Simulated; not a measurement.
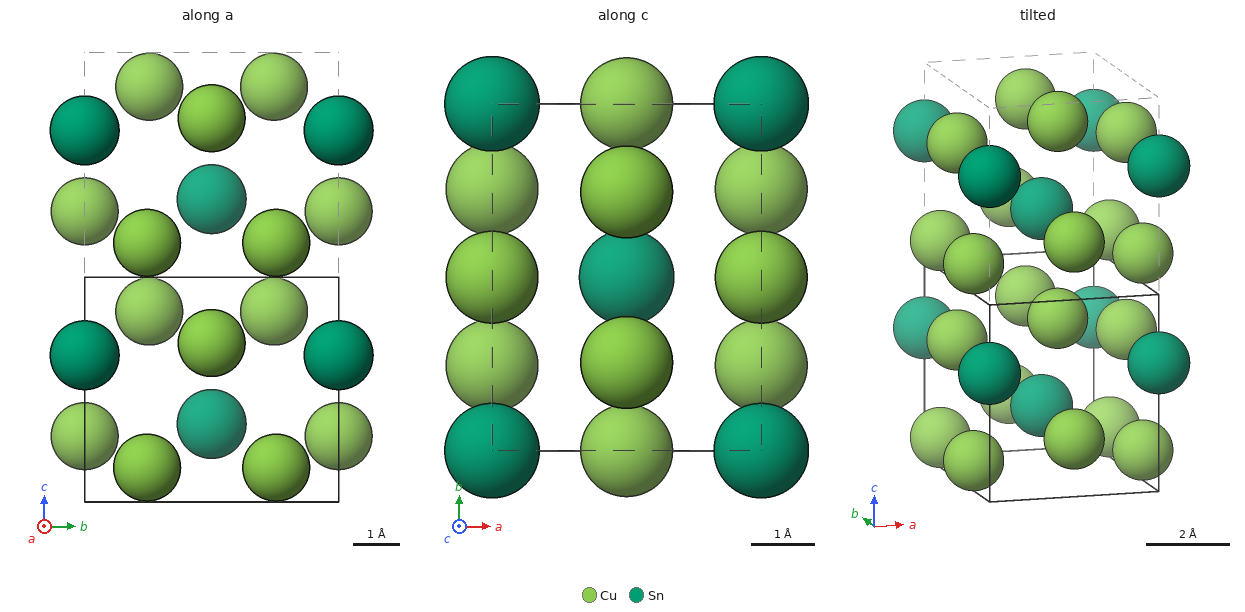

Shown here is a spheres-only view of the crystal, taken along the a axis, along the c axis and slightly off an axis. The drawing covers 1×1×2 cells, and the solid lines enclose one conventional unit cell. Cell: a = 4.303 Å, b = 5.544 Å, c = 4.908 Å, α = 90.00°, β = 90.00°, γ = 90.00°.

Composition: Cu₃Sn. The atoms follow space group Pmmn (No. 59); the Bravais lattice is primitive orthorhombic. The cell comprises 2 formula units: 6 Cu, 2 Sn. Sn is linked to twelve Cu in a distorted anticuboctahedral arrangement at about 2.7 to 2.8 Å. Cu takes two kinds of site: 2b with six Cu and four Sn (about 2.6 Å to Cu, 2.8 Å to Sn); 4e with seven Cu and four Sn (about 2.6 to 2.8 Å to Cu, 2.7 to 2.8 Å to Sn).

The model was built from a structure based on an entry of the Crystallography Open Database. Earlier steps of the study may have refined or changed the cell and positions. It went into a calculation with the program.

Cost: a run of the PBE single point behind this (8 atoms in its input) took 4.5 s (wall time) on 4 threads of AMD EPYC 9R45 (Zen 5), with a peak memory of 0.99 GiB. The host was shared with other jobs. The program was a development build.
